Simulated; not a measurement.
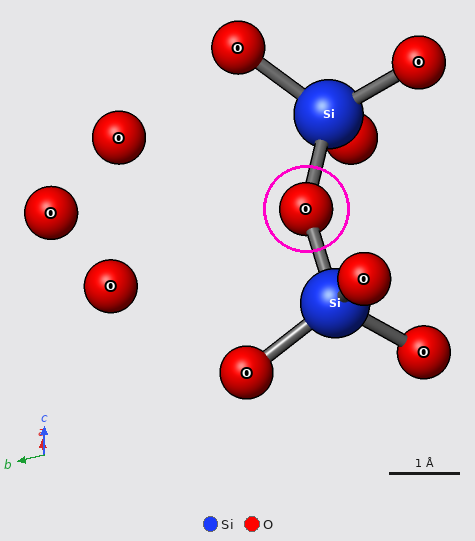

Perfect SiO$_{2}$. The picture is a ball-and-stick view of the atoms within 3.8 Å of one point, seen from a free direction.

Level of theory: DFT PBE, scalar-relativistic, plane waves, PAW. (plane-wave cutoff 420 eV; k-point mesh 2 × 2 × 2; occupations gaussian; smearing width 0.01 eV; mesh shifted by (0.5, 0.5, 0.5); collinear spin) The cell is small and the k-mesh coarse, so the numbers are rough. The axes drawn are those of the host's conventional cell.

An oxygen atom is replaced by fluorine at the ringed place, in charge state 0. The supercell has 27 sites, and the atoms are relaxed at the host's cell.

Question: How do the neighbours respond?

Answer: In the host the O atom has 2 Si at 1.62 Å; the F atom ends with 1 Si at 1.60 Å. Of the host's atoms, an oxygen atom moves furthest from its site, by 0.98 Å. The F atom itself moves about 1.13 Å from where it was put, the exact value depending on how a shift of the host is counted. The cell's net moment is 1.00 μB.

The relaxed defect, seen from the same direction:

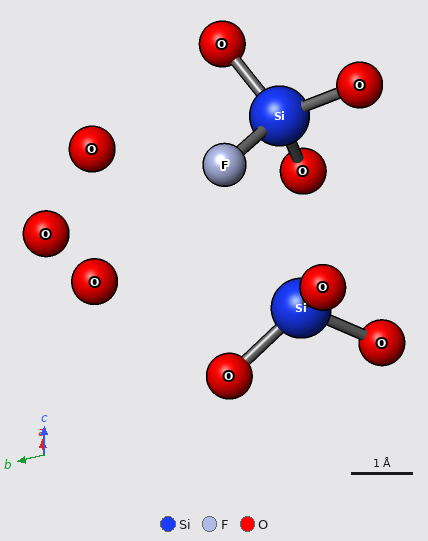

Wall-clock times with 27 atoms in the input, where recorded: PBE single point, 2.6 s; PBE relaxation, 4.8 min. They ran on 4 threads of Arm Neoverse V1. This isn't a like-for-like benchmark. The machines were shared with other jobs. The program was a development build.
